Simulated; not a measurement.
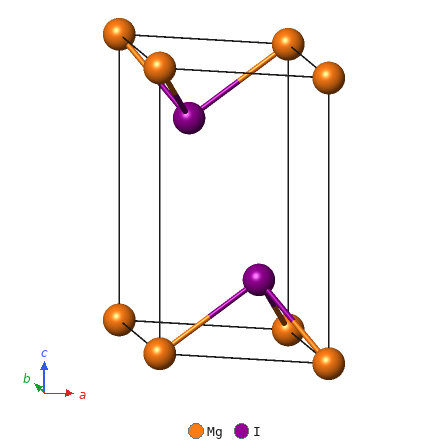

System: MgI₂, space group P-3m1 (No. 164). The picture shows the cell.

Structure:
```yaml
crystal:
  lattice:
    - [4.15370, 0.00000, 0.00000]
    - [-2.07685, 3.59721, 0.00000]
    - [0.00000, 0.00000, 6.86200]
  atoms:
    - { symbol: Mg, position: [0.00000, 0.00000, 0.00000] }
    - { symbol: I, position: [0.33333, 0.66667, 0.75763] }
    - { symbol: I, position: [0.66667, 0.33333, 0.24237] }
```

Computed with an electronic-structure code: deformation of a crystal at fixed volume, lengths along the axis scaled against those across it, fractional coordinates fixed, by plane-wave density functional theory with PAW datasets, free energies less that of the undisturbed cell, pressure positive in compression; scalar-relativistic. Level: PBEsol, no spin polarisation.

wave cutoff 420 eV; k mesh 6×6×4; occupations Gaussian; smearing width 0.05 eV; k shift (0, 0, 0) (mesh steps); start as given; path axial; axis direction (0, 0, 1) (Cartesian unit vector).

Predict the energy change, pressure and gap on the k mesh against relative axial ratio. The relative axial ratio takes the values 0.80, 0.85, 0.92, 0.96, 1.00, 1.05, 1.10, 1.20, 1.30.

The energy change is 92 meV/atom at relative axial ratio 0.80 and 163 meV/atom at 1.30; the lowest computed point is at relative axial ratio 1.00 (0 meV/atom), in a single well. The pressure rises from −0.310 GPa at relative axial ratio 0.80 to 0.675 GPa at 1.30, and changes sign near 1.11. The gap on the k mesh stays open and runs from 2.170 eV at relative axial ratio 0.80 to 2.326 eV at 1.30, with its largest value, 3.463 eV, at 1.00.

```csv
axial ratio relative to the start,energy change (meV/atom),pressure (GPa),gap on the k mesh (eV)
0.80,92,-0.310,2.170
0.85,54,-0.272,2.528
0.92,17,-0.239,3.034
0.96,5,-0.216,3.264
1.00,0,-0.183,3.463
1.05,2,-0.121,3.425
1.10,15,-0.031,3.256
1.20,70,0.246,2.840
1.30,163,0.675,2.326
```

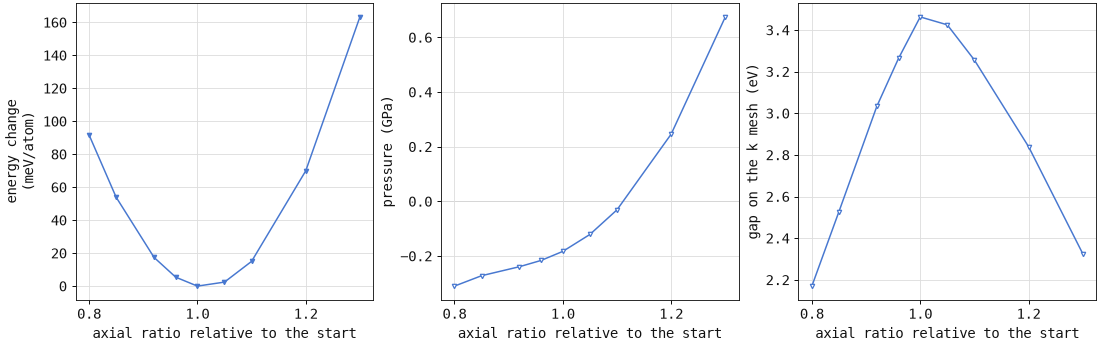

Limits of the calculation: reference crystal is not relaxed; the atomic fractions, and in a volume scan the shape, are frozen while scaling, which makes layered, chain and framework solids too stiff.

Time and hardware: 9 of the runs behind this (PBEsol single point; inputs of 3 atoms) took 2.7 to 3.9 s of wall time each (median 3 s), on one thread of Arm Neoverse V2. Launch command: `dft run input.yaml --threads 1 --pin off --max-ram 2560MiB --backend cpu --events-out ev --progress --plain --runs-dir out`. The hosts were shared with other jobs. The program was a development build.
